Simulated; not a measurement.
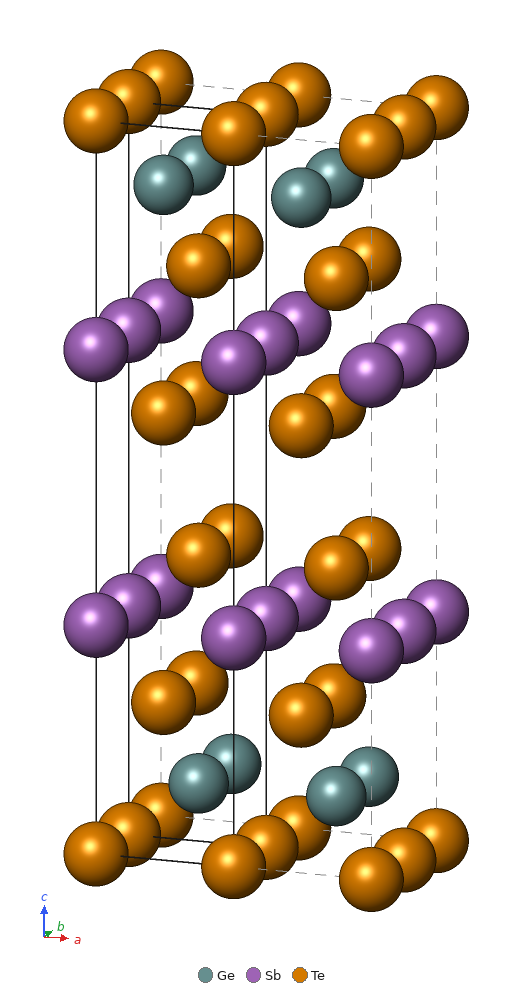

View slightly off an axis, drawn as a spheres-only model. The solid frame is a single conventional unit cell within a 2×2×1 block.

Ge₂Sb₂Te₅, space group P-3m1 (No. 164), a = 4.24 Å, b = 4.24 Å, c = 17.32 Å, α = 90.00°, β = 90.00°, γ = 120.00°.

Computational set-up: DFT, HSE06, plane waves, PAW, plane waves up to 420 eV, k-point mesh 6×6×2, no spin polarisation.

How large a gap does the method give, if there is one?

Answer. A semiconductor at this level, with a gap of 0.61 eV, indirect; the smallest direct gap is 0.64 eV.

What is the computed pressure?

Answer. The computed pressure is 0.1 GPa, close to zero.

The initial geometry was a structure listed in the Materials Project. Earlier steps of the study may have refined or changed the cell and positions. The program was used for an electronic-structure calculation on it.

Timing: the HSE06 single point behind this (9 atoms in its input) took 3.1 min (wall time) on one NVIDIA H100 GPU, with 2 threads of AMD EPYC 7R13 (Zen 3). The host was shared with other jobs. The program was a development build.
